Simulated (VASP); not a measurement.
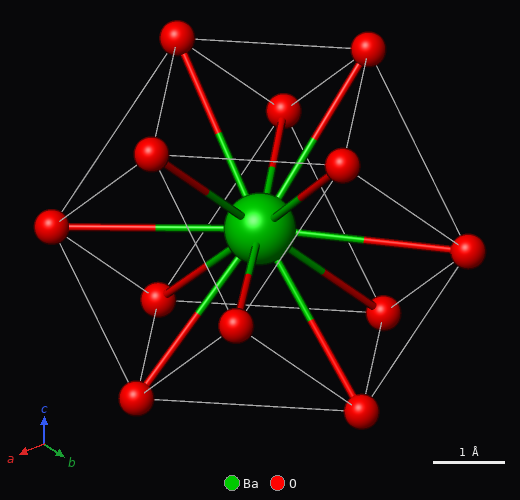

The BaO12 unit about Ba in Ba₂CdReO₆. Source: a cell listed in the Materials Project, as set up for an electronic-structure calculation.

Ba2CdReO6, space group Fm-3m (No. 225), a = 8.457 Å, b = 8.457 Å, c = 8.457 Å, α = 90.00°, β = 90.00°, γ = 90.00°

```csv
site,Wyckoff,x,y,z
Re,4b,0.5000,0.0000,0.0000
Ba,8c,0.2500,0.7500,0.7500
Cd,4a,0.0000,0.0000,0.0000
O,24e,0.5000,0.7705,0.0000
```

Q: Compute the usual distortion measures of this polyhedron.

A: It is closest to the cuboctahedron.

```csv
measure,value
mean bond length,2.995 Å
bond-length distortion index (Baur),0.000
effective coordination number (Hoppe),12.00
shape measure against the cuboctahedron,0.33
shape measure against the icosahedron,5.60
centre off the ligands' centroid by,0.00 Å
polyhedral volume,62.75 Å³
```

Time and hardware: the PBE single point behind this (10 atoms in its input) took 1.8 min on one MPI rank of Intel Xeon 6975P-C (Granite Rapids). Launch command: `mpirun -np 1 vasp_std > vasp.out`. The host was shared, so the time is rough.
